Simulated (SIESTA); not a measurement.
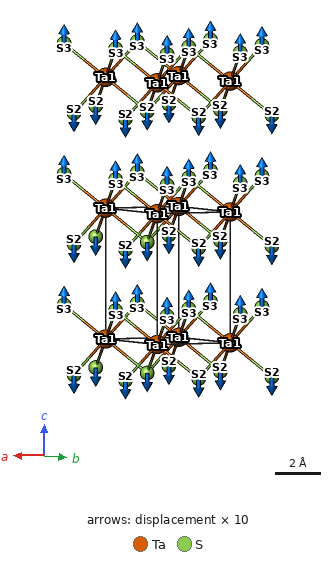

A relaxation of a crystal of TaS2 (set up in P-3m1). The starting structure is drawn; blue arrows show the displacements (the part carried along by the change of the cell is left out), 10 times their true length.

Style: ball-and-stick. Shown: the cell of the calculation, repeated 1 × 1 × 2 with one cell outlined, from a free direction.

The run lets cell and atoms move.

Theory: Kohn-Sham DFT of a periodic cell, VV10, PseudoDojo 0.4 standard NC, numerical atomic orbitals in SIESTA 5.4.2.

Input
```python
from ase import Atoms
from ase.calculators.siesta import Siesta
from ase.units import Ry, GPa
from ase.optimize import BFGS
from ase.filters import FrechetCellFilter

atoms = Atoms(
    ['Ta', 'S', 'S'],
    cell=[
        [3.35, 0.0, 0.0],
        [-1.675, 2.9011851027, 0.0],
        [0.0, 0.0, 5.86],
    ],
    scaled_positions=[
        [0.0, 0.0, 0.0],
        [0.6666666667, 0.3333333333, 0.75],
        [0.3333333333, 0.6666666667, 0.25],
    ],
    pbc=True,
)

fdf = {
    'SCFMustConverge': False,
    'OccupationFunction': 'FD',
    'ElectronicTemperature': '0.05 eV',
    'MaxSCFIterations': '120',
    'SCF.Mixer.Method': 'Pulay',
    'SCF.Mixer.Weight': '0.25',
    'SCF.Mixer.History': '8',
    'SCF.DM.Tolerance': '5.0e-05',
    'SCF.H.Tolerance': '1.0e-03 eV',
    'WriteForces': 'true',
    'Charge.Mulliken': 'end',
}
calc = Siesta(
    label="TaS2",
    command="siesta < PREFIX.fdf > PREFIX.out",
    pseudo_path="pseudos",
    pseudo_qualifier="",
    xc=('VDW', 'VV'),
    basis_set="DZP",
    mesh_cutoff=800 * Ry,
    energy_shift=0.002 * Ry,
    kpts=[9, 9, 5],
    spin="non-polarized",
    fdf_arguments=fdf,
)
atoms.calc = calc

opt = BFGS(FrechetCellFilter(atoms), trajectory="relax.traj")
converged = opt.run(fmax=0.04, steps=40)
print("converged:", converged)
print("cell (A):", atoms.cell.cellpar().round(5))
print("scaled positions:")
print(atoms.get_scaled_positions().round(6))
print(f"energy = {atoms.get_potential_energy():.6f} eV")
free = atoms.get_potential_energy(force_consistent=True)
print(f"free energy = {free:.6f} eV")
print("forces (eV/A):")
print(atoms.get_forces(apply_constraint=False).round(6))
print("stress (GPa, Voigt order, tension positive):", (atoms.get_stress() / GPa).round(4))
```

Command:
```bash
python run.py
```

> Which element moves most?

Sulfur: up to 0.087 Å, against 0.000 Å for tantalum.

> What happened in the run?

The energy falls by 0.226 eV per cell of the calculation in 8 geometry steps. The largest force component goes from 1.9 to 0.0096 eV/Å. The pressure goes from 12.53 to −0.20 GPa. The largest moves relative to the cell, 0.087 Å, are those of S2 and S3. S3 goes along +c. Ta stays in place. Cell: a = b 3.350 → 3.410 Å (+1.8 %), c 5.860 → 5.853 Å (−0.1 %). Volume +3.5 %. Some distances before and after: Ta1–S2 2.426 → 2.506 Å, Ta1–Ta1 3.350 → 3.410 Å. The space group stays P-3m1 (No. 164).

Timing: the VV10 cell relaxation behind this (3 atoms in its input) took 9.7 min (wall time) on one thread of Arm Neoverse V1. The host was shared, so the time is rough.
